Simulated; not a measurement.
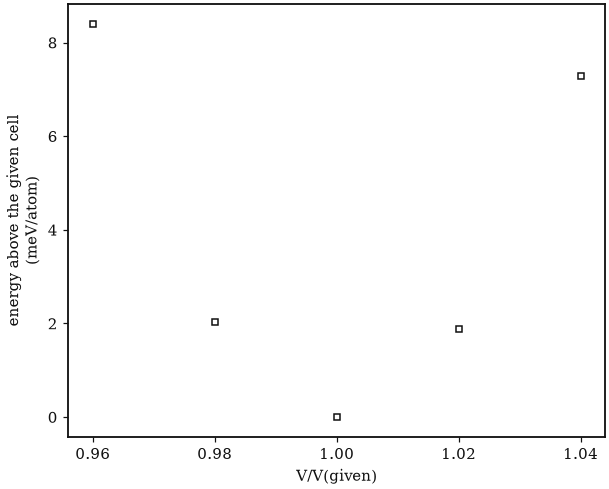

Plotted: energy above the given cell against V/V(given).

Calculation: plane-wave density functional theory, PAW datasets, Gaussian smearing 0.05 eV: equation of state, the given zero-pressure cell scaled in volume with shape and atoms relaxed. Level: r2SCAN with D4, no spin polarisation. The state reached is without moments.

For which of these solids was it computed?
A. YSe, Fm-3m (No. 225), 23.7 Å³/atom
B. SiSe₂, Ibam (No. 72), 28.4 Å³/atom
C. ZnS, F-43m (No. 216), 19.3 Å³/atom
D. KF, Fm-3m (No. 225), 18.7 Å³/atom

C, ZnS: energy above the given cell from 0.00 meV/atom to 8.40 meV/atom. The others give: KF, energy above the given cell from 0.00 meV/atom to 3.67 meV/atom; SiSe₂, energy above the given cell from 0.00 meV/atom to 1.94 meV/atom; YSe, energy above the given cell from 0.00 meV/atom to 11.60 meV/atom.

Time and hardware: 20 of the runs behind this (inputs of 2 to 6 atoms) took 0.86 to 42 s of wall time each (median 1.4 s), on 4 threads of Arm Neoverse V1. The hosts were shared, so the times are rough. The program was a development build.
